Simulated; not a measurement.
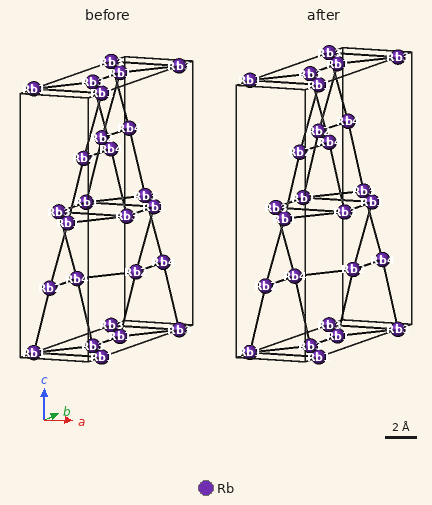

Left: a crystal of Rb (set up in Fddd) in its unrelaxed database cell. Right: the same structure after one change, at the same scale. A ball-and-stick model of the conventional cell (4 times the calculation's cell), seen slightly off an axis. Lengths and directions refer to the drawn axes.

Level of theory: DFT PBE, scalar-relativistic, plane waves, PAW. (plane-wave cutoff 420 eV; k-point mesh 10 × 10 × 10; occupations gaussian; smearing width 0.1 eV; no spin polarisation)

Q: Which change leads from the left to the right?

A: The cell is strained by +3.2 % along c, +2.0 % along b, +1.3 % along a (volume +6.6 %) and atoms are displaced by 0.06 Å relative to the cell: Rb4 0.06 Å along [2 1 0]. No relaxation follows.

Q: How do the computed properties respond?

A: Some distances before and after: Rb–Rb 4.602 → 4.745 to 4.796 Å, Rb–Rb 4.905 → 4.874 to 4.968 Å. The space group (tolerance 0.01 Å) goes from Fddd (No. 70) to Fdd2 (No. 43). The energy rises by 3.6 meV per atom. Pressure: 0.0 GPa before, −0.1 GPa after. The largest forces, 0.022 eV/Å, act on Rb1, Rb2, Rb3 and Rb4.

Cost: of two timed runs behind this (PBE single point; inputs of 4 atoms), the shorter took 46 s of wall time and the longer 62 s, on one thread (processor not recorded). The program was a development build.
